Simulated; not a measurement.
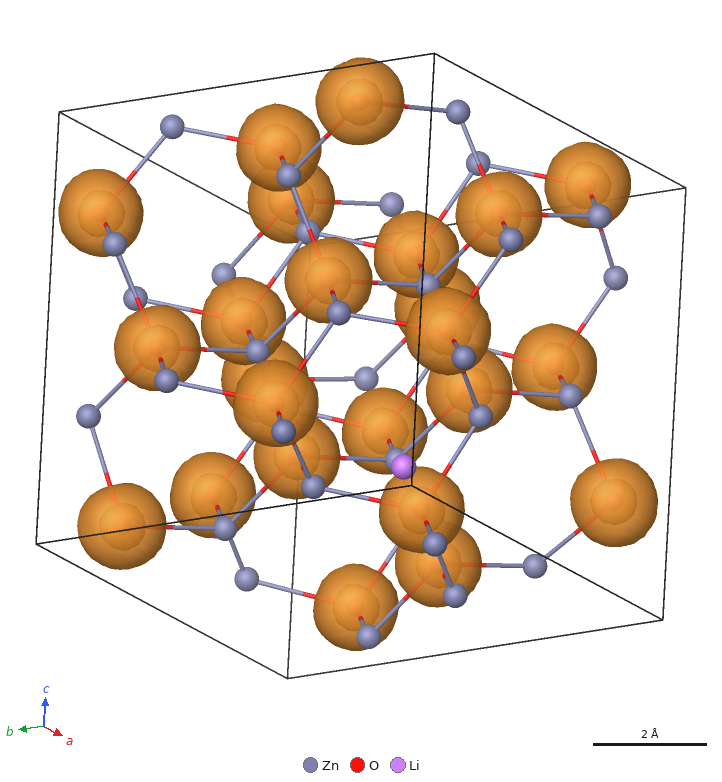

*LiZn24O24 (cell with a defect). Isosurface of the ELF at 0.75 (orange), seen at an oblique angle. Core shells and regions of very low density are left out. Sticks mark near contacts.*

The program warned that a starting moment wasn't kept; spin-polarised, but the moments vanished.

Theory: DFT PBE, scalar-relativistic, plane waves, PAW.

Q: What do the ELF domains correspond to?

A: The ELF exceeds this value in 24 regions wrapped around O (the valence shell of each), counted in one cell of 49 atoms. Any copies at cell faces, edges or corners count once. Along the contacts the grid gives the following. Li–O (1.93 Å): the ELF peaks at about 0.80 in the valence shell of O, 0.6 Å from its nucleus, and is about 0.50 at the midpoint. Zn–O (1.93 Å): the ELF peaks at about 0.85 in the valence shell of O, 0.6 Å from its nucleus, and is about 0.30 at the midpoint (no shared electron pair shows on this line).

Time and hardware: a run of the PBE relaxation behind this (49 atoms in its input) took 5.4 min (wall time) on 4 threads of Intel Xeon 6975P-C (Granite Rapids), with a peak memory of 3.9 GiB. The host was shared with other jobs. The program was a development build.
